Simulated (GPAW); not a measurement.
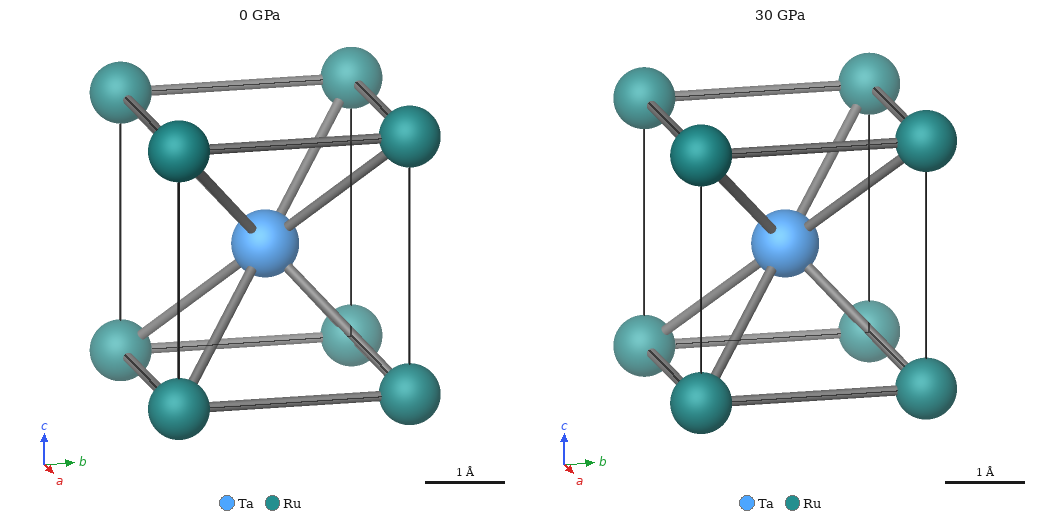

TaRu, space group P4/mmm (No. 123), relaxed (cell and atoms) under a series of hydrostatic pressures; the conventional cell is drawn at the lowest and the highest, to one scale (sticks follow a distance rule). The start was a structure as deposited in the Crystallography Open Database.

Alike in all runs: GPAW 26.7.0; functional PBEsol; potentials PAW data sets generated in the run's folder for this functional; cutoff 600 eV; k mesh 6 × 6 × 6 on the run's cell of 2 atoms; occupations fermi-dirac, width 0.05 eV; no spin polarisation; no spin-orbit coupling.

| pressure (GPa) | volume (Å³/atom) | a (Å) | c (Å) |
| --- | --- | --- | --- |
| -0.1 | 15.484 | 3.025 | 3.385 |
| 1.9 | 15.376 | 3.019 | 3.373 |
| 5.0 | 15.208 | 3.012 | 3.352 |
| 10.0 | ? | ? | ? |
| 19.9 | 14.517 | 2.971 | 3.288 |
| 29.9 | 14.137 | 2.948 | 3.254 |

### What equation of state do the given rows imply, and what volume does it predict for the missing row?

The fit gives V0 = 15.48 Å³/atom, B0 = 268 GPa and B0′ = 4.5, which puts the volume at 10.0 GPa at 14.96 Å³/atom. The run gave volume 14.958 Å³/atom; a 2.996 Å; c 3.332 Å.

### Which axis yields most up to 30 GPa?

The c axis: a −2.5 %, c −3.9 %, against −8.7 % in volume.

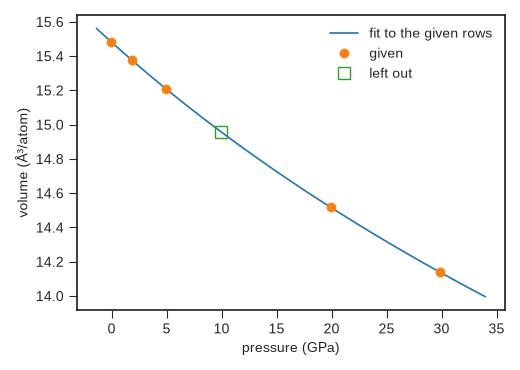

Volume against pressure, with the fit. The structure was kept in its own symmetry, so a change to another phase within this range wouldn't be seen.

Caveat: later steps reuse the first step's grids; spin-orbit coupling is left out, which matters for Ta, if less for volumes and forces than for levels.

Time and hardware: 6 timed runs behind this (PBEsol cell relaxation; inputs of 2 atoms) took 46 to 58 s of wall time each (median 53 s), on one thread of Intel Xeon 6975P-C (Granite Rapids). The hosts were shared with other jobs.
